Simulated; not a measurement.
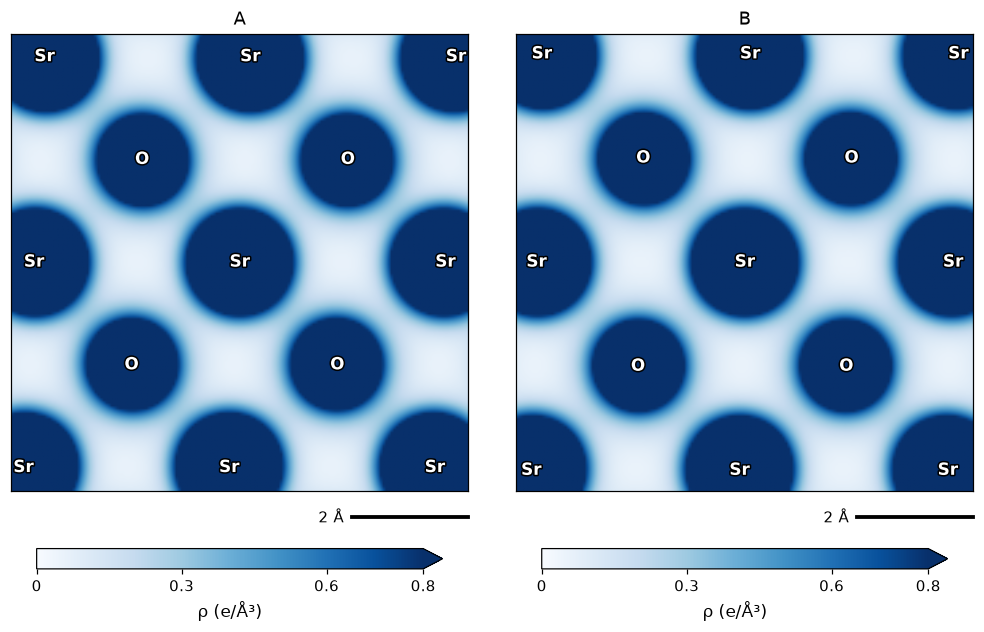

SrO. The valence electron density of two cells that differ in size and shape, on the (011) plane of each (indices in the axes of the calculation cell), at one length scale and on one colour scale; one has 15.3 and the other 16.1 Å³ an atom.

Space group I4/mmm.

Level of theory: DFT r2SCAN, scalar-relativistic, plane waves, PAW.

The density is the valence pseudo-density of a PAW calculation; it isn't the true density close to the nuclei.

Question: Which panel shows the smaller cell, and what does the compression change?

Answer: Panel A is the smaller cell, by 5 % in volume. From the larger cell to the smaller, the shortest Sr–O contact goes from 2.51 to 2.44 Å, and the density at its midpoint from 0.27 to 0.31 e/Å³; the pressure goes from 7 to 15 GPa; the Kohn–Sham gap goes from 3.7 eV to 3.5 eV.

Of two timed runs behind this (r2SCAN single point; inputs of 2 atoms), the shorter took 3.8 s of wall time and the longer 3.9 s, on one thread of Arm Neoverse V2. The hosts were shared, so the times are rough. The program was a development build.
